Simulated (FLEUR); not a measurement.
# A series of single points on Yb

System: Yb (1 atom in the cell).
Method: Kohn-Sham DFT of a periodic cell, LDA, all-electron, spin-polarised (FLEUR MaX-R8.1 (later development tree)).

The 5 runs differ only in the geometry, by an even scaling of the cell at fixed fractional positions. The structure derives from a Materials Project entry.

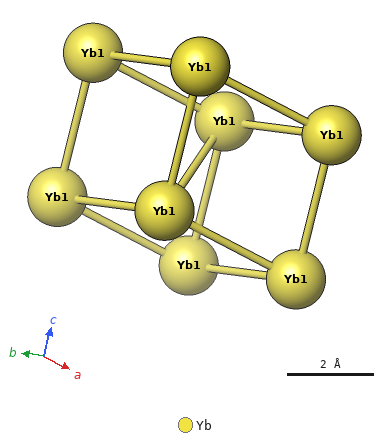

Figure 1. The structure of run 3 (ball-and-stick view of the cell of the calculation, seen at an oblique angle; atoms are numbered from 1 in the order of the input).

**Input of run 3**
```
<?xml version="1.0" encoding="UTF-8" standalone="no"?>
<fleurInput fleurInputVersion="0.39">
   <comment>
      Yb                                                                                                  
   </comment>
   <calculationSetup>
      <cutoffs Kmax="4.1" Gmax="12.7" GmaxXC="12.7" numbands="0"/>
      <scfLoop itmax="60" minDistance="0.00001" maxIterBroyd="15" imix="Anderson" alpha="0.05" precondParam="0.0" spinf="2.0" sdNocoIR="T"/>
      <coreElectrons ctail="T" frcor="F" kcrel="0" coretail_lmax="0"/>
      <xcFunctional name="vwn" relativisticCorrections="F"/>
      <magnetism jspins="2"/>
      <soc l_soc="F" theta="0.0" phi="0.0" spav="F"/>
      <expertModes spex="0" secvar="F"/>
      <geometryOptimization l_f="F" forcealpha="1.0" forcemix="BFGS" epsdisp="0.00001" epsforce="0.00001"/>
      <ldaU l_linMix="F" mixParam="0.05" spinf="1.0"/>
   </calculationSetup>
   <cell>
      <bzIntegration valenceElectrons="24.0" mode="hist" fermiSmearingEnergy="0.00183747">
         <kPointListSelection listName="default-1"/>
         <!-- k-points included here -->
         <xi:include xmlns:xi="http://www.w3.org/2001/XInclude" href="kpts.xml"> </xi:include>
      </bzIntegration>
      <!-- symmetry operations included here -->
      <xi:include xmlns:xi="http://www.w3.org/2001/XInclude" href="sym.xml"> </xi:include>
      <bulkLattice scale="1.0">
         <bravaisMatrix>
            <row-1>   -4.0657136317327813     4.0657136317327813     4.0657136317327813</row-1>
            <row-2>    4.0657136317327813    -4.0657136317327813     4.0657136317327813</row-2>
            <row-3>    4.0657136317327813     4.0657136317327813    -4.0657136317327813</row-3>
         </bravaisMatrix>
      </bulkLattice>
   </cell>
   <atomSpecies>
      <species name="Ytterbium 1.000" element="Yb" atomicNumber="70">
         <mtSphere radius="2.66" gridPoints="879" logIncrement="0.015"/>
         <atomicCutoffs lmax="11" lnonsphr="8"/>
         <electronConfig flipSpins="F">
            <coreConfig>(1s1/2) (2s1/2) (2p1/2) (2p3/2) (3s1/2) (3p1/2) (3p3/2) (4s1/2) (3d3/2) (3d5/2) (4p1/2) (4p3/2) (4d3/2) (4d5/2)</coreConfig>
            <valenceConfig>(5s1/2) (5p1/2) (5p3/2) (6s1/2) (4f5/2) (4f7/2)</valenceConfig>
         </electronConfig>
         <energyParameters s="6" p="5" d="5" f="4"/>
         <lo type="SCLO" l="0" n="5" eDeriv="0"/>
         <lo type="HELO" l="1" n="6" eDeriv="0"/>
         <lo type="HELO" l="1" n="6" eDeriv="1"/>
         <lo type="SCLO" l="2" n="5" eDeriv="2"/>
         <lo type="SCLO" l="3" n="4" eDeriv="2"/>
      </species>
   </atomSpecies>
   <atomGroups>
      <atomGroup species="Ytterbium 1.000">
         <relPos label="                   1">.0000000000 .0000000000 .0000000000</relPos>
         <force calculate="T" relaxXYZ="TTT"/>
      </atomGroup>
   </atomGroups>
   <output dos="F" band="F" slice="F">
      <checks vchk="F" cdinf="F"/>
      <bandDOS minEnergy="-.5*Htr" maxEnergy="0.5*Htr" sigma="0.015" storeEVData="T"/>
      <vacuumDOS vacdos="F" integ="F" star="F" nstars="0" locx1="0.0" locy1="0.0" locx2="0.0" locy2="0.0" nstm="0" tworkf="0.0"/>
      <unfoldingBand unfoldBand="F" supercellX="1" supercellY="1" supercellZ="1"/>
      <plotting iplot="0" polar="F">
         <plot TwoD="T" vec1="  1.0  0.0  0.0" vec2="  0.0  1.0  0.0" vec3="  0.0  0.0  1.0" zero="  0.0  0.0  0.0" file="plot"/>
      </plotting>
      <chargeDensitySlicing numkpt="0" minEigenval="0.0" maxEigenval="0.0" nnne="0" pallst="F"/>
      <specialOutput eonly="F"/>
      <moessbauerParams electricFieldGradient="T" isomerShift="T" coreHyperfine="T" valenceHyperfine="T"/>
      <magneticCircularDichroism mcd="F" energyLo="-10.0" energyUp="0.0"/>
   </output>
  <!-- We include the file relax.xml here to enable relaxations (see documentation) -->
  <xi:include xmlns:xi="http://www.w3.org/2001/XInclude" href="relax.xml"> <xi:fallback/> </xi:include>
</fleurInput>
```

Lattice vectors (Å) and fractional positions of run 3:
```
  -2.151483    2.151483    2.151483
   2.151483   -2.151483    2.151483
   2.151483    2.151483   -2.151483
Yb  0.000000  0.000000  0.000000
```

Run 2 has the same physical settings and fractional positions; its lattice vectors (Å) are:
```
  -2.122405    2.122405    2.122405
   2.122405   -2.122405    2.122405
   2.122405    2.122405   -2.122405
```

**Results, with one run withheld**

| run | volume per atom (Å³) | free energy per atom, from the lowest run given (meV) |
| --- | --- | --- |
| 1 | 37.446 | 0.00 |
| 2 | 38.242 | ? |
| 3 | 39.836 | 66.09 |
| 4 | 41.429 | 113.08 |
| 5 | 42.226 | 137.18 |

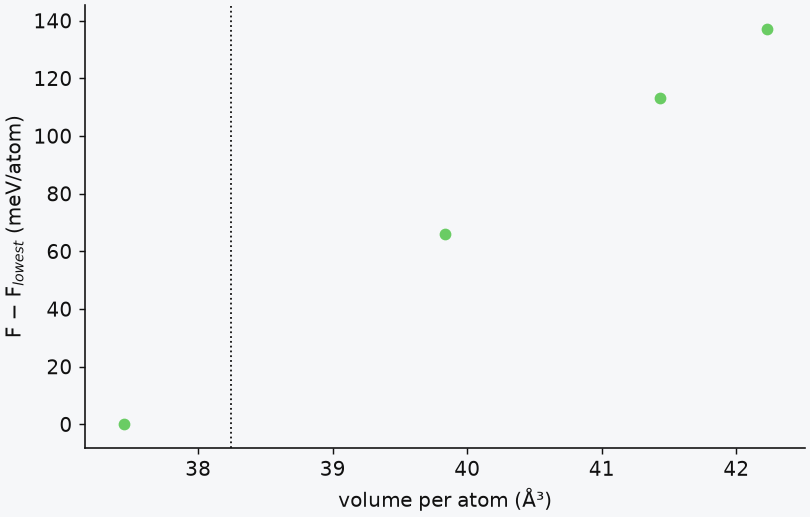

Figure 2. Free energy per atom of the runs given; the dotted line marks run 2.

Fit the runs given and predict run 2.

A quadratic polynomial in V^(−2/3) (the Birch–Murnaghan form), fitted to the 4 runs given, misses them by at most 0.01 meV per atom. With x = V^(−2/3) − 0.08527 Å⁻², it reads F = 75.527 − 20589 x + 5.0263e+05 x² (meV per atom). At run 2 it gives 21.30 meV per atom, and the run itself gives 21.31. The fit has no minimum inside this range.

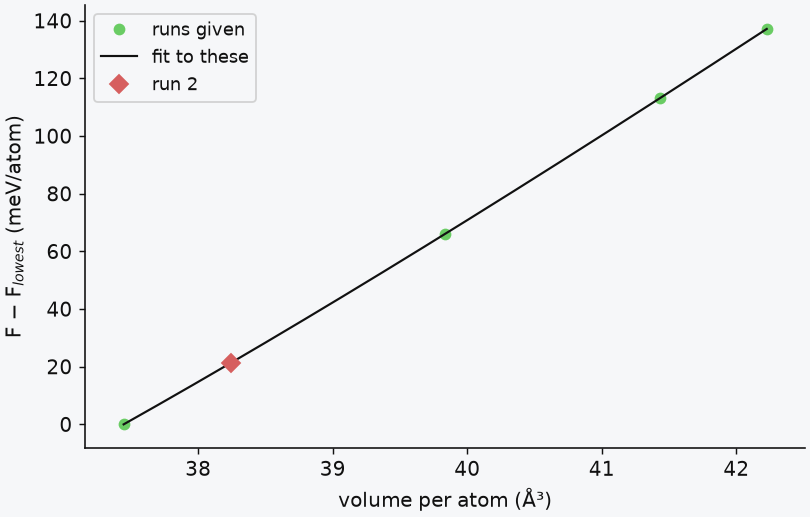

Figure 3. The fit and the withheld run.

**Output (run 2)**
```
Welcome to FLEUR        (www.flapw.de)
      MaX-Release 8.1          (www.max-centre.eu)

 ========== k-point set info ==========
 Selected k-point list: default-1
 k-point list type: mesh
 9 x 9 x 9
 Number of k points: 35

 ------------Calculation Setup---------------------------
 Number of MPI-tasks      :            1
 Number of PE/node        :            1
 Number of OMP-threads    :            1
 Most efficient MPI parallelization for:
           1           5           7          35
 Additional eigenvalue parallelization possible
 Number of basis functions:          356
 Approximate size of matrices (H+S) per k-point:         0.002 GB
 --------------------------------------------------------

 Iteration:     1   Distance:      74.41502642 me/bohr^3

 Iteration:     2   Distance:      14.25953043 me/bohr^3

 Iteration:     3   Distance:      10.78529028 me/bohr^3

 Iteration:     4   Distance:      19.27811377 me/bohr^3

 Iteration:     5   Distance:      19.19047136 me/bohr^3

 Iteration:     6   Distance:       9.03228386 me/bohr^3

 Iteration:     7   Distance:       8.86735103 me/bohr^3

 Iteration:     8   Distance:       4.37917278 me/bohr^3

 Iteration:     9   Distance:       4.11013131 me/bohr^3

 Iteration:    10   Distance:       1.77154264 me/bohr^3

 Iteration:    11   Distance:       2.05835263 me/bohr^3

 Iteration:    12   Distance:       1.42748975 me/bohr^3

 Iteration:    13   Distance:       1.10254252 me/bohr^3

 Iteration:    14   Distance:       0.90576626 me/bohr^3

 Iteration:    15   Distance:       0.06169219 me/bohr^3

 Iteration:    16   Distance:       0.01784375 me/bohr^3

 Iteration:    17   Distance:       0.00815043 me/bohr^3

 Iteration:    18   Distance:       0.00556013 me/bohr^3

 Iteration:    19   Distance:       0.00411305 me/bohr^3

 Iteration:    20   Distance:       0.01052685 me/bohr^3

 Iteration:    21   Distance:       0.00046248 me/bohr^3

 Iteration:    22   Distance:       0.00123709 me/bohr^3

 Iteration:    23   Distance:       0.00013826 me/bohr^3

 Iteration:    24   Distance:       0.00000585 me/bohr^3

 ********************************************************************
 Run finished successfully
 Stop message:
   all done
 ********************************************************************
```

Wall times: LDA equation of state (4 runs), 49 to 89 s each; LDA band structure, 72 s. They ran on one thread of Arm Neoverse V2. Launch command of the longest: `inpgen -f crystal.txt -profile fastHighL; fleur_MPI -warn_only`. This isn't a like-for-like benchmark. The hosts were shared with other jobs, which can slow a run.
